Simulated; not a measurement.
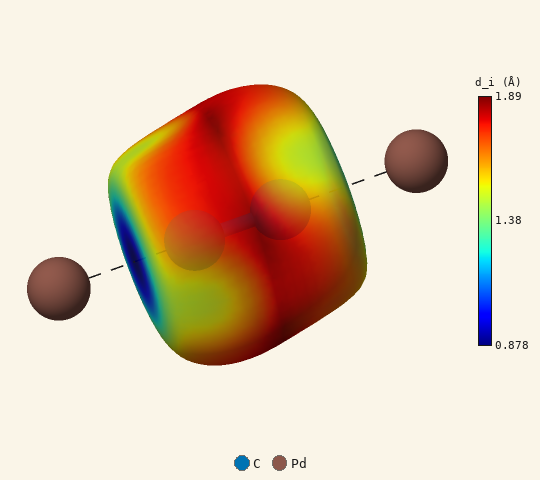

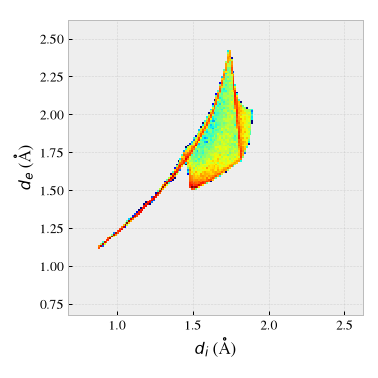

Hirshfeld surface computed for one C2 unit (covalently bonded non-metal atoms) in K₂PdC₂ (P-3m1), coloured by d_i. Dashed lines lead to the closest neighbours outside. The second picture is its fingerprint plot, coloured by area on a logarithmic scale (blue little, red much).

The surface is where the fragment's share of the procrystal density (the sum of the densities of spherically averaged neutral Hartree-Fock atoms) equals one half. d_i and d_e are the distances from the surface to the nearest nucleus inside and outside. From Rb on the atoms have core potentials, so only their outer electrons count.

Origin of the cell: the input geometry of an electronic-structure calculation (not necessarily at equilibrium).

```
K Pd C
1.0
     5.11818    0.00000    0.00000
    -2.55909    4.43248    0.00000
     0.00000    0.00000    5.25814
K Pd C
2 1 2
Direct
  0.66667 0.33333 0.72020
  0.33333 0.66667 0.27980
  0.00000 0.00000 0.00000
  0.00000 0.00000 0.62020
  0.00000 0.00000 0.37980
```

Question: What is the shortest distance from the fragment to an atom outside it?

Answer: C–Pd, 2.00 Å.

Question: How is the surface shared among contacts (nearest atom inside ··· nearest atom outside)?

Answer: C···K 66 %, C···Pd 34 %. The surface faces 8 neighbours with more than 2 % of its area each: 6 K + 2 Pd.

Question: Give the size and shape of the surface.

Answer: It encloses about 24.1 Å³, has an area of about 42 Å² and a globularity of 0.96 (1 for a sphere).

Question: Where does the fingerprint reach closest to the origin?

Answer: The smallest d_i + d_e is about 2.0 Å, which belongs to the shortest contact, C···Pd at 2.00 Å; d_e runs from 1.12 to 2.42 Å.

Cost: the LDA single point behind this (5 atoms in its input) took 2.9 s of wall time on one thread (processor not recorded). The program was a development build.
